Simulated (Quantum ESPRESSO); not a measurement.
System: MoW (space group Cmmm).

Method: plane-wave DFT, no spin polarisation; energies at scaled volumes of the given cell, shape and fractions fixed, counted from the fit's minimum, third-order Birch-Murnaghan fit (Quantum ESPRESSO 7.5). All runs: no spin polarisation.

k mesh 10×10×6; occupations Fermi–Dirac; smearing width 0.05 eV.

Settings that differ: PBEsol: density cutoff 6100 eV, wave cutoff 762 eV, potentials GBRV-1.5-PBEsol; PBE: density cutoff 5990 eV, wave cutoff 816 eV, potentials SSSP-1.3-efficiency-PBE; LDA: density cutoff 6100 eV, wave cutoff 762 eV, potentials GBRV-1.5-LDA.

Describe the result: the pressure against volume, with one curve for each functional. The cases: PBEsol; PBE; LDA.

The fitted equilibrium volumes, smallest first, are LDA 15.263, PBEsol 15.522, PBE 15.980 Å³/atom. The fitted bulk moduli, smallest first, are PBE 281.4, PBEsol 301.6, LDA 313.3 GPa. For PBEsol, the pressure falls from 13.81 GPa at volume 14.88 Å³/atom to −20.01 GPa at 16.78 Å³/atom, and changes sign near 15.52 Å³/atom. For PBE, the pressure falls from 23.17 GPa at volume 14.88 Å³/atom to −12.47 GPa at 16.78 Å³/atom, and changes sign near 15.98 Å³/atom.

PBEsol:
```tsv
volume (Å³/atom)	pressure (GPa)
14.88	13.81
15.20	6.60
15.51	0.10
15.83	-5.75
16.15	-11.02
16.46	-15.76
16.78	-20.01
```

PBE:
```tsv
volume (Å³/atom)	pressure (GPa)
14.88	23.17
15.20	15.62
15.51	8.79
15.83	2.62
16.15	-2.94
16.46	-7.95
16.78	-12.47
```

LDA:
```tsv
volume (Å³/atom)	pressure (GPa)
14.88	8.26
15.20	1.27
15.51	-5.03
15.83	-10.69
16.15	-15.77
16.46	-20.34
16.78	-24.44
```

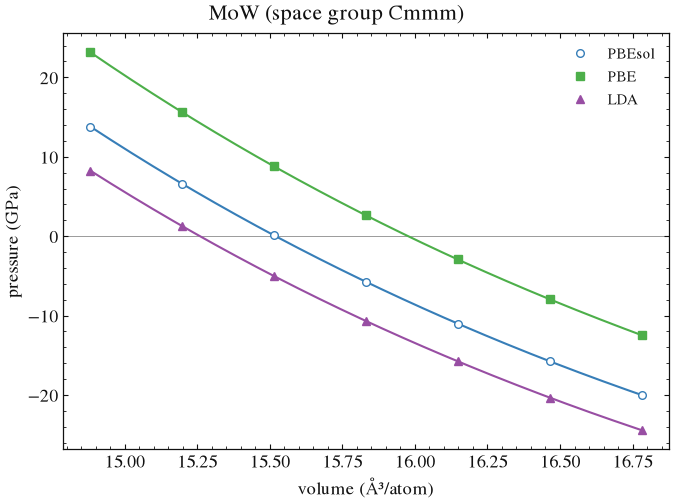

Limits of the calculation: the atomic fractions, and in a volume scan the shape, are frozen while scaling, which makes layered, chain and framework solids too stiff.

Wall times with 2 atoms in the input: LDA single point (7 runs), 41 to 52 s each; PBE single point (7 runs), 39 to 47 s each; PBEsol single point (7 runs), 44 to 57 s each; PBE equation of state, 5.2 min; LDA equation of state, 5.3 min; PBEsol equation of state, 6 min. They ran on 2 MPI ranks of Intel Xeon Platinum 8259CL (Skylake/Cascade Lake). Launch command: `OMP_NUM_THREADS=1 mpirun -n 2 pw.x -nk 2 -in pw.in > pw.out`. The times give a sense of scale, and aren't a controlled comparison. The hosts were shared with other jobs.
